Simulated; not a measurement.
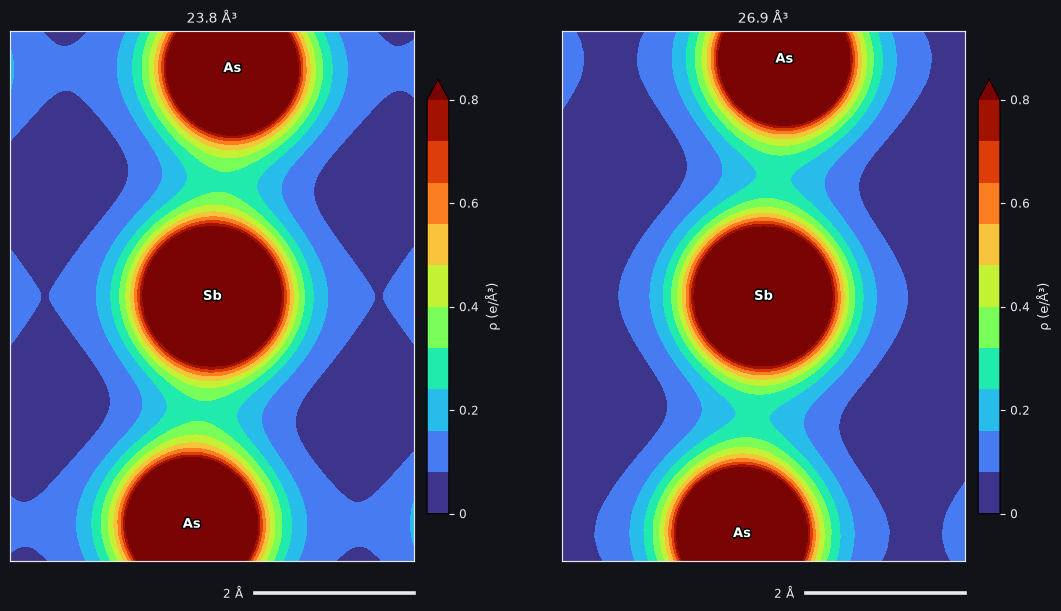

SbAs. The valence charge density (pseudo) of cells scaled evenly to different volumes (given per atom above each panel), on the (011̄) plane of each (indices in the axes of the cell below), at one length scale and on one colour scale.

These are results of Kohn-Sham DFT of a periodic cell, PBE, built-in PAW, not measurements.

Core electrons are frozen (PAW), and the valence fields are smoothed inside the atomic spheres.

The largest cell:

```xyz
2
Lattice="2.0522 1.1849 3.6832 -2.0522 1.1849 3.6832 0.0000 -2.3697 3.6832" Properties=species:S:1:pos:R:3 pbc="T T T"
Sb    0.0000    0.0000    5.5248
As    0.0000    0.0000    0.0000
```

| volume (Å³/atom) | Sb–As contact in the plane (Å) | ρ at its midpoint (e/Å³) | pressure (GPa) | 
| --- | --- | --- | --- |
| 23.83 | 2.883 | 0.303 | 3.2 | 
| 26.36 | 2.982 | ? | ? | 
| 26.87 | 3.001 | 0.253 | −4.3 | 

> Estimate the missing row, and compare with the calculation.

Over the known rows ln ρ falls by 1.53 per Å of Sb–As distance (the line through the two), which gives 0.260 e/Å³ at 2.982 Å; the calculation gives 0.260 e/Å³. For the pressure, a straight line in volume between the neighbouring rows gives −3.0 GPa; the calculation gives −3.4, lower because pressure rises ever faster on compression.

Time and hardware: 3 timed runs behind this (PBE single point; inputs of 2 atoms) took 4.1 to 6 s of wall time each, on one thread of Intel Xeon at 2.3 GHz. Launch command: `dft run input.yaml --threads 1 --pin off --max-ram 3584MiB --backend cpu --events-out ev --progress --plain --runs-dir out`. The hosts were shared with other jobs. The program was a development build.
